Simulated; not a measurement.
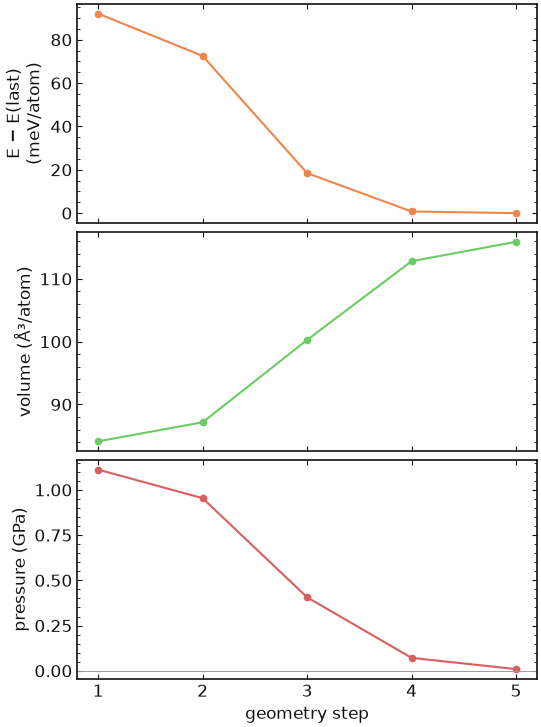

History of a geometry optimisation. The run: Cs (I4/mmm, 1 atom in the cell), by the program, DFT PBE, scalar-relativistic, plane waves, PAW; cutoff 420 eV, 12×12×12 k-mesh, Gaussian smearing of 0.1 eV. Atoms and cell relax. A closing SCF on a freshly chosen basis isn't drawn.

The optimisation met its thresholds at geometry 5, counting the start as the first. The energy fell by about 92 meV/atom from the first step to the last. All forces vanish by symmetry, so only the cell moves. The volume grows from 84.1 to 115.9 Å³ per atom (+38 %), as the pressure goes from 1.1 GPa to about 0 GPa.

Time and hardware: the PBE cell relaxation behind this took 28 s of wall time on one thread (processor not recorded). The program was a development build.
